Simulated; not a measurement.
# Run report: SiO$_{2}$, single-point calculation (part 2 of 2)

SiO$_{2}$ (slab, 27 atoms in the cell); DFT r2SCAN, scalar-relativistic, plane waves, PAW, no spin polarisation; cutoff 500 eV, 6×5×1 k-mesh, Gaussian smearing of 0.05 eV. The structure derives from an entry of the Crystallography Open Database. It belongs to a series of runs on one base structure; here: (1 0 0) slab cut from the bulk.

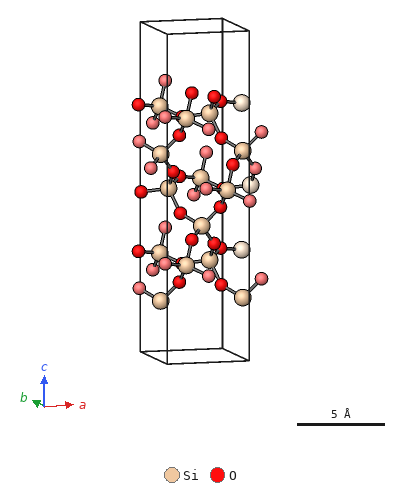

**Figure 1.** The structure (ball-and-stick view of the cell of the calculation, with the vacuum cut short, seen slightly off an axis; neighbours outside the cell are drawn fainter). An atom can appear more than once, as a periodic image.

```
WARN: The output density's exchange-correlation potential varies sharply where the density is thin. Do not read a vacuum level from v_tot or v_xc, or from such a field of the output density. On a cell that repeats whose density bears no net charge and no dipole along the vacuum's axis use v_es (v_loc + v_h of the components); under efield.dipole_correction with no amplitude use v_es + v_field, which holds any external_charges[].barrier, or the levels of the report's work_function block, which leave it out; under a non-zero efield.amplitude the vacuum is tilted and has no level; on a cell that repeats and bears such a dipole with no correction it is tilted too, and efield.dipole_correction with no amplitude gives each side of its ramp a level where efield: is served; in a cell that repeats whose density bears a net charge (total_charge, or a fill off its count) it is curved and has none; of a slab under crystal.periodic whose density bears no net charge use v_es, which has a level on each side, short of where the two are joined; of another it falls or rises all the way out and has none; of a slab beside external_charges read slab_vacuum_level instead, which it has where they leave it neutral. The grid or the basis barely resolves most such structure, and the values can differ between equally converged runs; as a rule a tighter scf.convergence.dr2_threshold does not remove it. Where the density itself ripples (under the LDA too) a higher basis.ecutwfc lessens it. The files hold the spikes' plane waves up to the density's cutoff. Files: v_tot_of_output_density and the like, and their columns of v_z.tsv (output.write_potential); v_xc_of_output_density and the like, and their columns of v_comp_z.tsv (output.write_potential_components). Measured: with its Gaussian average of σ = 0.25 Å subtracted twice, the exchange-correlation potential is over 0.1 eV at 28722 of the grid points where the equally averaged density (valence and model cores) is under 1e-3 e/Å³, and 13.3 eV at the most among them, at an averaged density of 7.9e-5 e/Å³. The input density's (outcome.potential() and, of a run that writes arrays, v_tot and v_xc) is over 0.1 eV, so measured, at 22649 points of its own thin density, 13.3 eV at the most. See output.write_potential in the manual, Limitations
SCF converged after 23 iterations
Free energy (F): -16008.883188 eV
Harris-Foulkes:  -16008.883188 eV  (|F-HF|=2.56e-10)
Internal energy: -16008.863489 eV  (E = F + TS)
E sigma→0 (E₀):  -16008.873339 eV
Entropy (-TS):   -0.019699 eV (-0.730 meV/atom)
Fermi energy:    -2.722500 eV
Dipole field:    D = -0.110556 V/Å  (p = -0.443021 e·Å, saw-weighted, corrected)
Work function:   Φ+ = 9.6976 eV   Φ− = 6.6930 eV
Levels:          The Fermi level and band energies are counted from a zero that moves with the ramp; work functions are not
--- Per-component energies (eV) ---
  E_band       = -1575.328882
  E_kinetic    = 3624.268466
  E_local      = -99082.642202  (includes V_loc(G=0)·N_el)
  E_nonlocal   = 1066.216936
  E_hartree    = 47873.475104
  E_xc         = -1793.168382
  E_vxc        = -2374.250404  (∫ρ·V_xc dr)
  E_paw        = -7571.577431  (= ΣΔE_a)
  E_vpaw       = -708.864941  (= ΣTr[D̂ρ^β])
  E_aug_tail   = 0.018937  (compensation charges beyond the density's cutoff)
  E_vtau       = 150.832178  (kinetic-family band-sum trace: ∫τ·v_τ [+ j·A + Jᵃ·Aᵃ] dr)
  E_efield     = 0.024489  (sawtooth field / dipole correction)
  E_vefield    = 2.142432  (∫n·V_field dr)
  E_ewald      = 39875.783426
  E_core_change = -1.262833  (= ΣΔE_core)
  E_smearing   = -0.019699  (= −TS)
  E_closure    = -0.000000  (closes the sum)
  Σ components = -16008.883188   (vs F -16008.883188, Δ=0.00e0)
--- Forces (eV/Å), atoms counted from 1 ---
  atom   1  Si    -0.01616587    -0.22026779    -1.85954130
  atom   2  O     -0.12068407     0.26638037     0.27705360
  atom   3  O      0.15219364    -0.05746771     0.62875606
  atom   4  O     -0.01450914     0.00939408    -0.17393367
  atom   5  Si    -0.12631833     0.06060784     0.81612506
  atom   6  Si     0.16040661    -0.10359683     0.75929118
  atom   7  O      0.00122406     0.04858342    -0.19694086
  atom   8  O      0.06153444     0.10909276    -0.31915066
  atom   9  O     -0.07511374    -0.12949153    -0.24171722
  atom  10  Si    -0.01619706     0.03406479     0.63235282
  atom  11  O      0.08985443    -0.10226390    -0.33004448
  atom  12  O     -0.06814429     0.12153459    -0.33927531
  atom  13  O      0.00311731    -0.01076786    -0.19049912
  atom  14  Si    -0.04735989    -0.02920481     0.54003754
  atom  15  Si     0.04467103    -0.02500373     0.53042043
  atom  16  O     -0.00528896    -0.00786640    -0.17572747
  atom  17  O      0.09559190     0.12199741    -0.35632120
  atom  18  O     -0.10058524    -0.11779933    -0.31859696
  atom  19  Si    -0.02917985     0.10101304     0.65297883
  atom  20  O      0.18436316     0.00991999    -0.73385098
  atom  21  O     -0.15263091    -0.04815304    -0.55537116
  atom  22  O      0.01841673    -0.13812396    -0.51911543
  atom  23  Si    -0.50778011    -0.27331419     0.45999026
  atom  24  Si     0.24905595     0.45964753     0.25976345
  atom  25  O     -0.11721951    -0.19761228    -0.19211160
  atom  26  O     -0.14707204    -0.65603970     0.64122174
  atom  27  O      0.48379243     0.77473402     0.30420788
  max |Σ_I F_I| component: 2.73e-5 eV/Å
--- Stress (GPa, compression-positive) ---
        0.128776      -0.427355       0.081740
       -0.427355      -0.001620       0.123320
        0.081739       0.123326       1.108621
  P = ⅓ Tr σ = 0.4119 GPa (4.119 kbar)
--- Band table (eV; the first three rows and the last of 16) ---
  k-point 0: bands = ["-24.9588", "-24.3007", "-23.7305", "-23.6788", "-23.5570", "-23.3993", "-23.0828", "-23.0104", "-22.9756", "-22.8126", "-22.6594", "-22.3333", "-22.2899", "-22.1207", "-21.9408", "-21.7262", "-20.1154", "-20.0516", "-13.1628", "-12.5618", "-12.4675", "-11.9065", "-11.5307", "-11.3843", "-10.2583", "-10.1761", "-10.0201", "-9.7872", "-9.5786", "-9.4838", "-9.2618", "-9.0796", "-8.8439", "-8.5673", "-7.8182", "-7.7452", "-7.5711", "-7.3825", "-7.1491", "-7.0735", "-6.9158", "-6.7608", "-6.7336", "-6.6473", "-6.5737", "-6.2742", "-6.1542", "-6.1092", "-6.0389", "-5.9339", "-5.8859", "-5.7177", "-5.6246", "-5.6036", "-5.4662", "-5.4420", "-5.3493", "-5.1792", "-4.9998", "-4.9888", "-4.9008", "-4.7840", "-4.6397", "-4.6123", "-4.3924", "-4.2570", "-4.0705", "-3.8007", "-3.2770", "-2.9822", "-2.9649", "-2.8416", "-2.6642", "1.0571", "2.4728", "3.4050", "4.1901", "4.4996", "5.0481", "5.1284", "5.2728", "5.7175", "5.9512", "5.9794", "6.1821", "6.4963", "6.6123", "6.7566", "6.7591", "6.8678", "7.0554", "7.2997", "7.3974", "7.6483", "7.7198", "7.7453", "7.9675", "8.0727", "8.2568"]
  k-point 1: bands = ["-24.8966", "-24.2540", "-23.9408", "-23.7348", "-23.4449", "-23.3421", "-23.0909", "-23.0815", "-22.9777", "-22.8380", "-22.5987", "-22.3323", "-22.2661", "-22.1705", "-21.8726", "-21.7259", "-20.1934", "-19.9785", "-13.4479", "-12.7873", "-11.9662", "-11.7380", "-11.7233", "-11.0149", "-10.4269", "-10.2478", "-10.0976", "-9.7489", "-9.6551", "-9.4609", "-9.3739", "-8.9497", "-8.8842", "-8.5750", "-7.8423", "-7.6989", "-7.5489", "-7.3829", "-7.1180", "-7.0459", "-6.8880", "-6.8023", "-6.6929", "-6.5566", "-6.4949", "-6.3459", "-6.2595", "-6.1532", "-6.0044", "-5.9351", "-5.9003", "-5.7528", "-5.6670", "-5.6109", "-5.5175", "-5.3995", "-5.3377", "-5.1563", "-5.0568", "-4.9753", "-4.9032", "-4.7532", "-4.6569", "-4.5445", "-4.3848", "-4.2096", "-4.1226", "-3.8909", "-3.2943", "-2.9754", "-2.9195", "-2.8461", "-2.6451", "1.0502", "2.7762", "3.6651", "4.1975", "4.6701", "4.9737", "5.2575", "5.5985", "5.6860", "5.8634", "5.9406", "6.1357", "6.4856", "6.5772", "6.6265", "6.8407", "7.0071", "7.0459", "7.2002", "7.3709", "7.5265", "7.5508", "7.7278", "7.8970", "7.9983", "8.0552"]
  k-point 2: bands = ["-24.7439", "-24.3035", "-24.0358", "-23.8461", "-23.4460", "-23.2186", "-23.1936", "-23.0780", "-22.9546", "-22.8994", "-22.5298", "-22.3291", "-22.2638", "-22.1933", "-21.7904", "-21.7256", "-20.2610", "-19.9196", "-13.7268", "-12.9541", "-11.8598", "-11.4839", "-11.2890", "-10.7861", "-10.6035", "-10.3227", "-10.1926", "-9.9882", "-9.6206", "-9.5591", "-9.2576", "-9.1377", "-8.8658", "-8.4718", "-7.8247", "-7.6868", "-7.5352", "-7.3285", "-7.1310", "-6.9525", "-6.9109", "-6.7415", "-6.6284", "-6.5730", "-6.4858", "-6.3801", "-6.2911", "-6.1932", "-6.1048", "-5.9989", "-5.8180", "-5.7685", "-5.7004", "-5.6313", "-5.4901", "-5.4328", "-5.3082", "-5.1587", "-5.0587", "-4.9959", "-4.8770", "-4.7326", "-4.6150", "-4.5057", "-4.3659", "-4.2268", "-4.1916", "-3.9816", "-3.3571", "-2.9291", "-2.8503", "-2.8423", "-2.6475", "1.0293", "3.4843", "4.0442", "4.3975", "4.9864", "5.0786", "5.4119", "5.5385", "5.6376", "5.8547", "6.0333", "6.1844", "6.3325", "6.3767", "6.5337", "6.6825", "6.7877", "7.0135", "7.0947", "7.1979", "7.3431", "7.4131", "7.5923", "7.7123", "7.8485", "7.9505"]
  k-point 15: bands = ["-24.4237", "-24.4051", "-23.8745", "-23.6828", "-23.5571", "-23.3206", "-23.1713", "-23.1116", "-22.9450", "-22.7477", "-22.6806", "-22.5378", "-22.4667", "-22.2199", "-21.9472", "-21.7908", "-20.1542", "-19.9905", "-12.8033", "-12.6343", "-12.0585", "-11.7565", "-11.0863", "-10.9319", "-10.8425", "-10.4561", "-9.8933", "-9.8049", "-9.7773", "-9.5991", "-9.3095", "-9.0665", "-8.8171", "-8.5293", "-8.3110", "-7.8941", "-7.4872", "-7.2713", "-7.1860", "-7.0472", "-6.8584", "-6.7668", "-6.7319", "-6.5093", "-6.3943", "-6.2310", "-6.1489", "-6.1111", "-6.0342", "-5.9164", "-5.8457", "-5.7889", "-5.6469", "-5.6066", "-5.5299", "-5.4151", "-5.3057", "-5.2012", "-5.1156", "-4.9925", "-4.9365", "-4.8382", "-4.7705", "-4.7089", "-4.5178", "-4.4516", "-4.0389", "-3.9382", "-3.2410", "-2.9541", "-2.7985", "-2.7474", "-2.7434", "1.0194", "3.6468", "4.6260", "5.1076", "5.3604", "5.6659", "5.8061", "5.9664", "6.1114", "6.1695", "6.2735", "6.3984", "6.6186", "6.6973", "6.8727", "6.9072", "6.9463", "7.0531", "7.1333", "7.2390", "7.3640", "7.4596", "7.5751", "7.6563", "7.7182", "7.8350"]
```

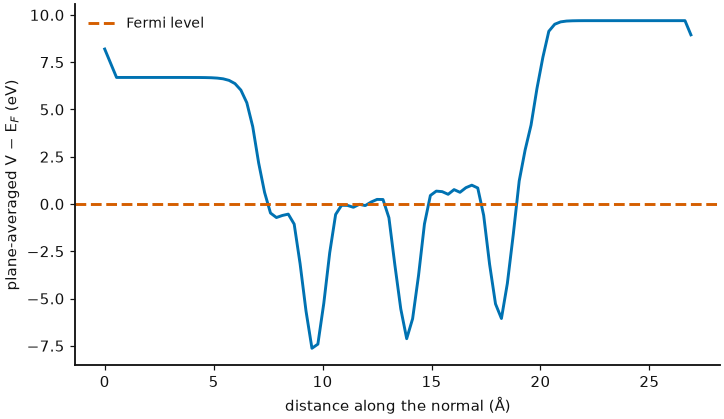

**Figure 2.** Plane average of the electrostatic potential energy of an electron across the cell, from the Fermi level. The vacuum level lies 9.70 eV above the Fermi level on the upper side and 6.69 eV on the lower.

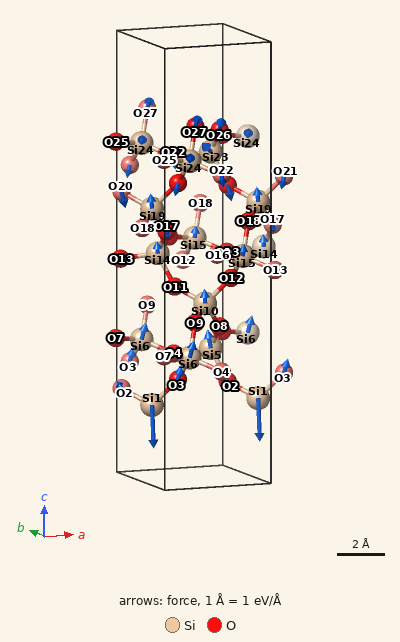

**Figure 3.** Forces on the atoms as blue arrows (ball-and-stick view of the cell of the calculation, with the vacuum cut short, seen slightly off an axis; neighbours outside the cell are drawn fainter; atoms are numbered from 1 in the order of the input). The largest act on Si1 (1.87 eV/Å); O27 (0.96 eV/Å); O26 (0.93 eV/Å); Si5 (0.83 eV/Å), among others. The geometry is not a stationary point of this energy.

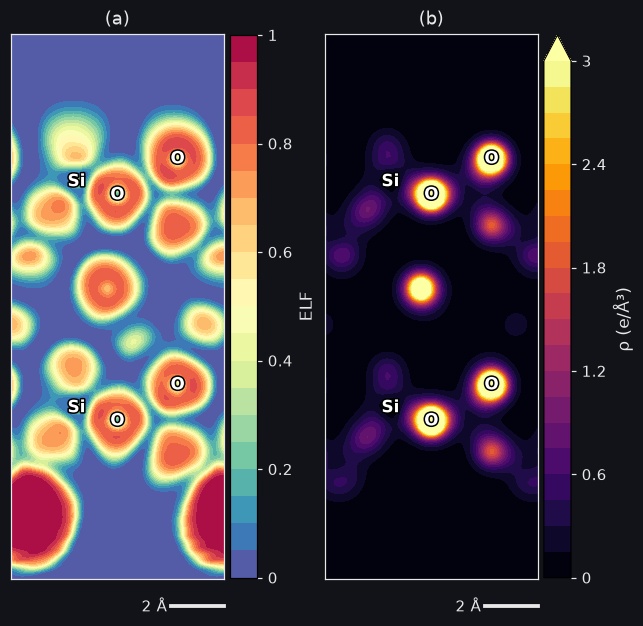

**Figure 4.** (a) ELF; (b) valence electron density on the (110) plane of the calculation cell, a cut from vacuum to vacuum. The section cuts through O and Si sites. Si–O (1.62 Å): the density is about 1.3 e/Å³ at the midpoint; the ELF peaks at about 0.85 between the atoms (a polar covalent bond). The density dies away to nearly zero in the vacuum. In a PAW calculation such maps are meaningful between the atoms, not at the nuclei.

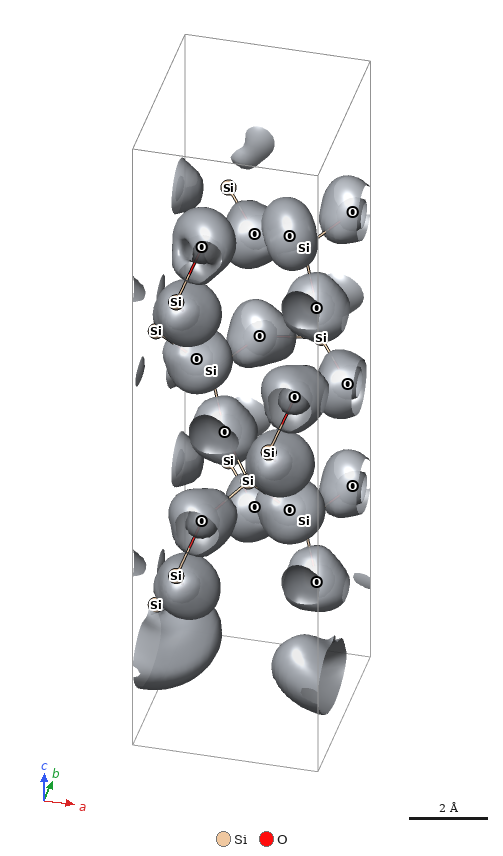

**Figure 5.** Isosurface of the electron localisation function at 0.75 (grey), seen at an oblique angle. Only the valence region is drawn (cores and ρ < 0.01 e/Å³ removed). Sticks mark near contacts. Along the contacts the grid gives the following. Si–O (1.61 Å): the ELF peaks at about 0.85 between the atoms (a shared but strongly polarised pair).

Time and hardware: the r2SCAN single point behind this (27 atoms in its input) took 4.1 min (wall time) on 4 threads of Intel Xeon at 2.5 GHz (Skylake/Cascade Lake), with a peak memory of 3.3 GiB. Launch command: `dft run input.yaml --threads 4 --pin off --max-ram 10240MiB --backend cpu --events-out ev --progress --plain --runs-dir out`. The host was shared, and the program was a development build.
